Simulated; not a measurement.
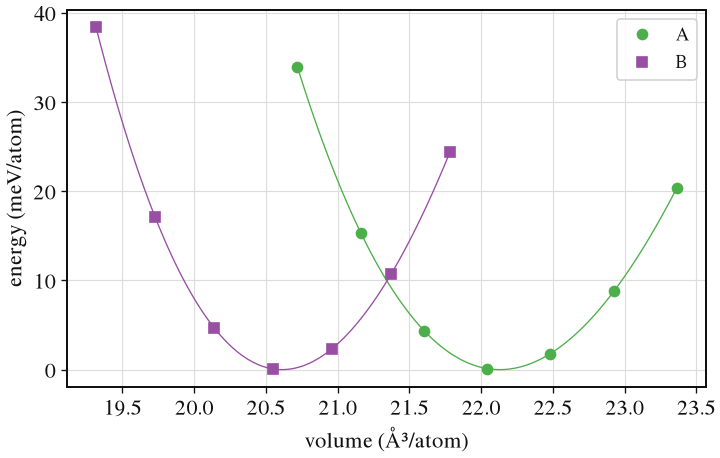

The figure compares two calculations of the energy against volume, each curve from its own zero. The first is for BiRh, space group P6_3/mmc (No. 194).

The cell holds 4 atoms.

How it was computed, with an electronic-structure code: all-electron LAPW DFT, no spin polarisation; energies at scaled volumes of the given cell, shape and fractions fixed, counted from the fit's minimum, third-order Birch-Murnaghan fit. Level: PBEsol.

| setting | value |
| --- | --- |
| k mesh | 8×8×5 |
| occupations | Fermi–Dirac |
| smearing width | 0.05 eV |
| potentials | all electron LAPW, scalar relativistic |
| program settings | basis error eV/atom 0.001 |

In the second, Rh is replaced by Pd on all its sites, which gives BiPd in the same structure. The second calculation uses k mesh 7×7×5.

Which of A and B is the second calculation, and what did the change do?

A. The equilibrium volume rises from 20.61 to 22.13 Å³/atom (+7.4 %) and the bulk modulus falls from 132 to 106 GPa (−20 %).

For both, limits of the calculation: spin-orbit coupling left out, heavy elements; the atomic fractions, and in a volume scan the shape, are frozen while scaling, which makes layered, chain and framework solids too stiff.

V0 and the bulk modulus come from third-order Birch–Murnaghan fits.

Of two timed runs behind this (PBEsol equation of state; inputs of 4 atoms), the shorter took 2.9 min of wall time and the longer 5.9 min, on 2 threads of AMD EPYC (Zen 3) or Arm Neoverse V1. The hosts were shared, and the program was a development build.
